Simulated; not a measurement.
System: rocksalt RbH, space group Fm-3m (No. 225), 2 atoms in the primitive cell, relaxed with r2SCAN; cubic a = 6.004 Å. Starting point: HSE06, built-in PAW set, no spin polarisation, no spin-orbit coupling, 6×6×6 k mesh, 420 eV cutoff, fixed occupations. Many-body step: G0W0 with empty bands 400, screening cutoff 220 eV and frequency treatment contour deformation.

In HSE06 the smallest gap over these k points is 3.91 eV, with direct gaps of 3.91 eV at L, 4.71 eV at (0.00, 0.17, −0.50) and 9.98 eV at Γ.

> What does G0W0 give?

Over the k points that were corrected, the smallest gap goes from 3.91 eV in HSE06 (direct at L) to 5.74 eV in G0W0 (direct at L), a change of +1.83 eV (+47 %). Counted from the valence top, the lowest empty level moves by +1.83 eV at L, +1.84 eV at (0.00, 0.17, −0.50) and +1.72 eV at Γ; over the 10 points that were corrected the shifts run from +1.72 to +1.87 eV: a spread of 0.15 eV on a mean of 1.83 eV, so one scissor shift describes this level well. Only two empty levels a point were corrected, so a higher one could drop under them. The quasiparticle weight (renormalisation factor) lies between 0.77 and 0.86 for the top filled and first empty levels.

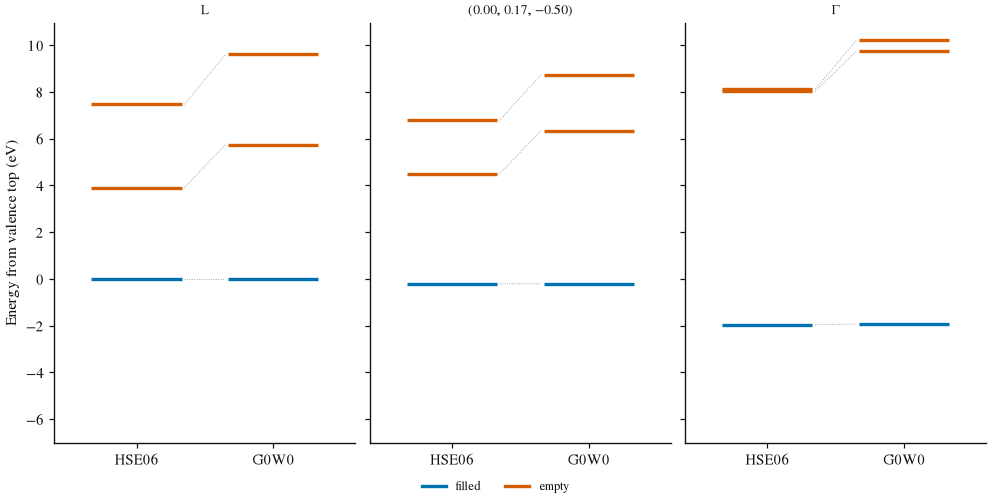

Levels at L, (0.00, 0.17, −0.50) and Γ in HSE06 and in G0W0, each set counted from its own valence top. Degenerate partners of corrected states are drawn at the same energy at named points, and can be missing at the others.

| k point | HSE06 direct gap (eV) | G0W0 direct gap (eV) |
| --- | --- | --- |
| L | 3.91 | 5.74 |
| (0.00, 0.17, −0.50) | 4.71 | 6.55 |
| Γ | 9.98 | 11.67 |

The k mesh is thin for GW. The PAW data sets were made with another functional. Bands, cutoffs and mesh are finite, so these values aren't at the basis limit.

Cost: the run behind this (2 atoms in its input) took 65 s of wall time on one NVIDIA H100 GPU, with 2 threads of AMD EPYC 7R13 (Zen 3). The host was shared, and the program was a development build.
